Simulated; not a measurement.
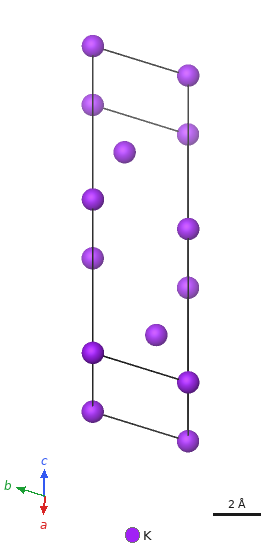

Reference structure: a symmetric starting cell of K. A ball-and-stick model of the cell of the calculation, seen from a free direction.

These are results of an electronic-structure code, DFT PBEsol, scalar-relativistic, plane waves, PAW, not measurements. (plane-wave cutoff 420 eV; k-point mesh 12 × 12 × 4; occupations gaussian; smearing width 0.1 eV; no spin polarisation)

Now this is done to it. The cell is strained by +3.7 % along c and +5.2 % across it (volume +14.7 %), the atoms keeping their fractional coordinates. No relaxation follows. The starting cell wasn't computed here and needn't be at equilibrium, so the pressure needn't be due to the change alone.

The input:
```yaml
crystal:
  lattice:
    - [5.015248282, 0.0, 0.0]
    - [-2.507624141, 4.3433324186, 0.0]
    - [0.0, 0.0, 16.2763038672]
  atoms:
    - { symbol: K, position: [0.0, 0.0, 0.0] }
    - { symbol: K, position: [0.33333333, 0.66666667, 0.75] }
    - { symbol: K, position: [0.0, 0.0, 0.5] }
    - { symbol: K, position: [0.66666667, 0.33333333, 0.25] }
basis:
  ecutwfc: 420
kpoints:
  mp_grid: { grid: [12, 12, 4] }
hamiltonian:
  xc: pbesol
scf:
  occupations: { method: gaussian, width: 0.1 }
output:
  forces: true
  stress: true
  eigenvalues: true
  populations: true
```

Command:
```bash
dft run input.yaml --threads 1 --pin off --max-ram 1331MiB --backend cpu --events-out ev --progress --plain --runs-dir out
```

**What does the calculation give for the changed structure?**

The pressure is −0.5 GPa (not all of it need come from the change, since the unchanged cell can be under pressure at this level too). All forces vanish by symmetry. The space group stays P6_3/mmc (No. 194).

Drawn alike, the variant:

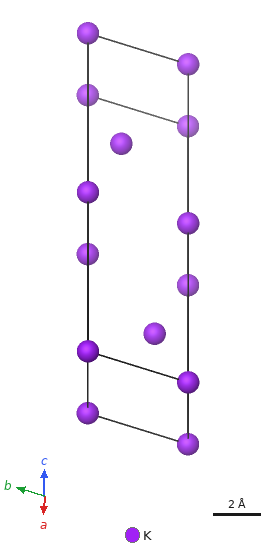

Cost: the PBEsol single point behind this (4 atoms in its input) took 64 s of wall time on one thread (processor not recorded). The program was a development build.
